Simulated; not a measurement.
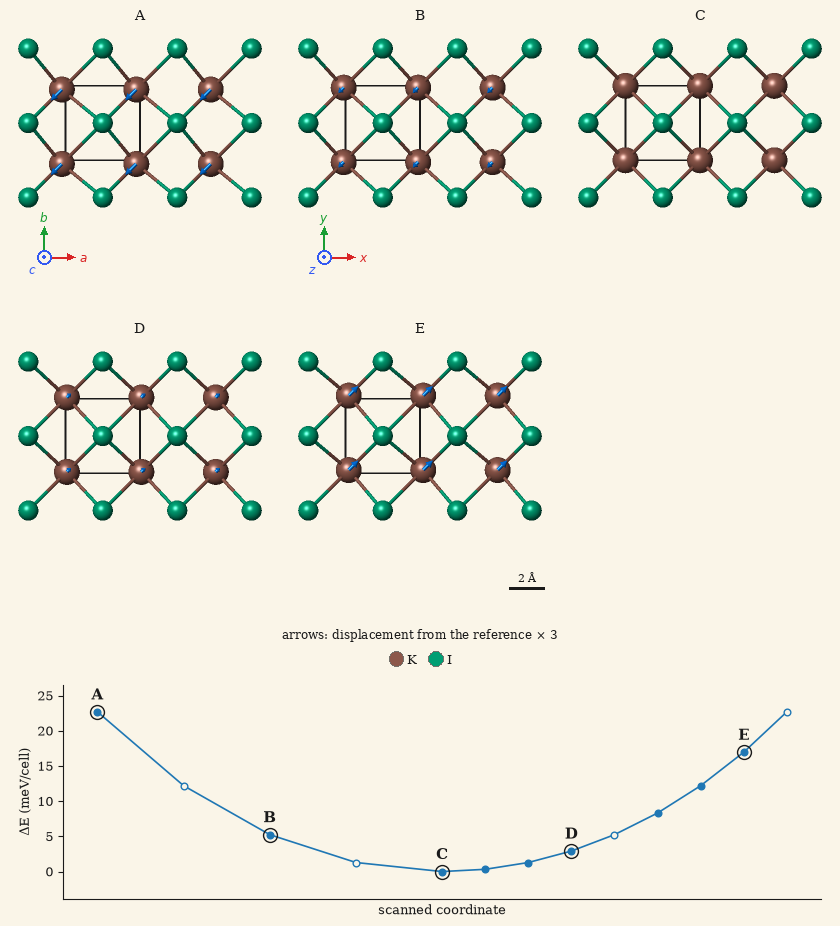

Frames of a one-coordinate scan of a crystal of KI (Pm-3m). Hollow markers are points alike by symmetry, not computed again. A ball-and-stick model of the cell of the calculation, repeated 2 × 1 × 1 with one cell outlined, seen along the c axis. Blue arrows: displacements from the reference.

Computed with DFT PBEsol, scalar-relativistic, plane waves, PAW. Set-up: plane-wave cutoff 420 eV; k-point mesh 6 × 6 × 6; occupations gaussian; smearing width 0.05 eV; no spin polarisation. Energies (free energies at the smearing named) are counted from the cell as listed in its source, which wasn't relaxed.

**What is being scanned?**

The whole K sublattice is shifted rigidly, along Cartesian [1 1 0], all else fixed. In the frames the displacement is −0.30 Å (A), −0.15 Å (B), 0.00 Å (C), 0.1125 Å (D), 0.2625 Å (E). The lowest computed point lies at the displacement 0.00 Å (0.0 meV/cell). A fit over the points gives a curvature at zero of about 0.46 eV/Å² per cell. The well is symmetric. At the highest point the shortest interatomic distance is 3.48 Å, against 3.72 Å in the reference. The distortion takes the space group from Pm-3m to Amm2.

Time and hardware: 9 of the runs behind this (PBEsol single point; inputs of 2 atoms) took 1.4 to 4.9 s of wall time each (median 4.9 s), on one thread (processor not recorded). The program was a development build.
